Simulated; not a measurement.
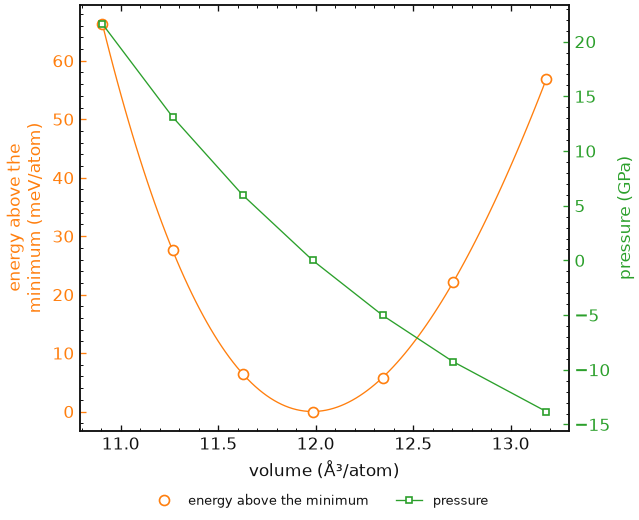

Caption: Energy above the minimum and pressure against volume for Ni₅Ge₃, space group C2/c (No. 15).

A third-order Birch–Murnaghan fit gives V0 = 11.98 Å³/atom, B0 = 183 GPa and B′ = 4.8. The energy above the minimum is 66.3 meV/atom at volume 10.906 Å³/atom and 56.9 meV/atom at 13.183 Å³/atom; the lowest computed point is at volume 11.985 Å³/atom (0.0 meV/atom), in a single well. The pressure falls from 21.62 GPa at volume 10.906 Å³/atom to −13.82 GPa at 13.183 Å³/atom, and changes sign near 11.98 Å³/atom. The solid is metallic at every point.

Calculation: third-order Birch-Murnaghan fit to density functional energies at scaled volumes of the given relaxed cell, shape and atoms relaxed at each volume (as far as symmetry leaves them free); energies count from the fitted minimum; plane waves with PAW datasets, Γ-centred k mesh. Level: PBEsol, no spin polarisation.

wave cutoff 420 eV; k mesh 8×8×8; occupations Gaussian; smearing width 0.1 eV.

Cell as given: a = 6.295 Å, b = 6.295 Å, c = 6.284 Å, α = 115.84°, β = 115.84°, γ = 63.83°; 16 atoms.

Note: no spin polarisation, a magnetic state may lie lower.

Wall time of the runs with 16 atoms in the input, where recorded: PBEsol fixed-volume relaxation (6 runs), 3.9 to 5.6 min each; PBEsol cell relaxation, 5.5 min. They ran on 4 threads of virtual AMD Turin (Zen 5). Each time covers all that its run computed. The hosts were shared with other jobs. The program was a development build.
